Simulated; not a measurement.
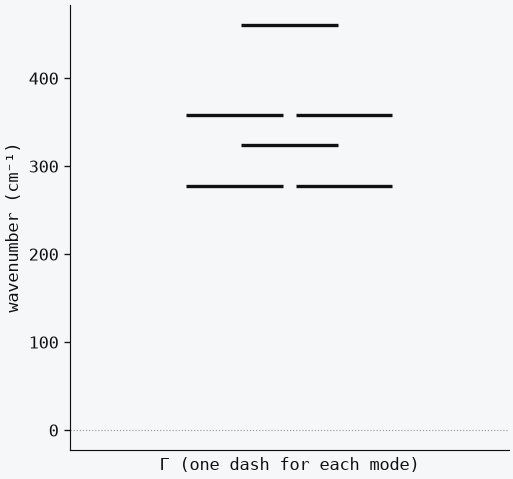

The figure shows the zone-centre optical phonon frequencies (the three acoustic modes are left out) for Si₂W, space group I4/mmm (No. 139).

The given structure:
```xyz
3
Lattice="-1.5881 1.5881 3.8853 1.5881 -1.5881 3.8853 1.5881 1.5881 -3.8853" Properties=species:S:1:pos:R:3 pbc="T T T"
Si    0.0000    0.0000    2.5932
Si    0.0000    0.0000    5.1773
W     0.0000    0.0000    0.0000
```

Computed with an electronic-structure code: harmonic phonon frequencies at the zone centre with atoms at rest in the given cell, without the long-range term of polar modes, the three translations left out, imaginary frequencies are negative; plane waves with PAW datasets, Γ-centred k mesh. Level: PBE, no spin polarisation.

```
       setting            value
   wave cutoff           420 eV
        k mesh         18×18×18
   occupations      Fermi–Dirac
smearing width          0.15 eV
      pressure           11 GPa
 phonon method  linear response
```

Question: Are there unstable modes?

Answer: No frequency is imaginary, so the structure is stable to these displacements (zone-boundary modes weren't tested here).

Question: What is the highest frequency?

Answer: The highest mode lies at 460.3 cm⁻¹.

Question: List the optical modes with their degeneracies.

Answer: 277.5 (×2), 324.3, 358.4 (×2), 460.3 cm⁻¹.

Note: metal sensitive to the k mesh.

The PBE phonon run behind this needed 4.4 min (wall time) on one thread of Intel Xeon Platinum 8259CL (Skylake/Cascade Lake), with a peak memory of 1.8 GiB. Command: `dft run input.yaml --threads 1 --pin off --max-ram 3072MiB --backend cpu --events-out ev --progress --plain --runs-dir out`. The host was shared, and the program was a development build.
